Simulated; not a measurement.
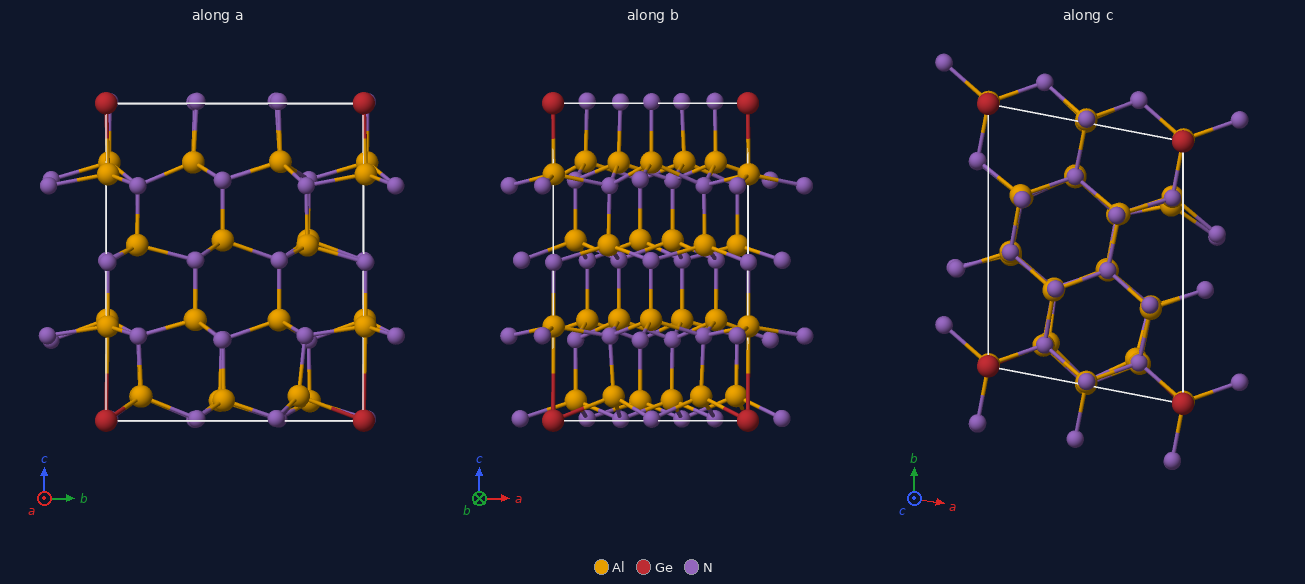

Structure drawing (ball-and-stick), viewed along the a axis, along the b axis and along the c axis. Lines trace the edges of the cell (the run's own, in a reduced setting). Some neighbours outside the box are added.

Edges and angles: a = 6.226 Å, b = 8.236 Å, c = 9.962 Å, α = 90.00°, β = 90.00°, γ = 100.89°.

The composition is Al24GeN23.

What does the coordination shell of N look like?

Each N has four Al in a distorted tetrahedral arrangement at about 1.8 to 2.0 Å.

How do the bonded atoms link up through the crystal?

The bonds build a three-dimensional framework.

Origin of the cell: a structure as deposited in the Crystallography Open Database, repeated into a supercell with a point defect put in. The atoms were relaxed in a fixed cell with the program, DFT, PBE, plane-wave PAW, scalar-relativistic.

At this level of theory the cell isn't at rest (compressed, at 10 GPa), so its distances can differ from those at equilibrium, the more so the softer the solid.

The run behind this (48 atoms in its input) needed 10 min (wall time) on one thread of Arm Neoverse V2, with a peak memory of 1.4 GiB. The host was shared, so the time is rough. The program was a development build.
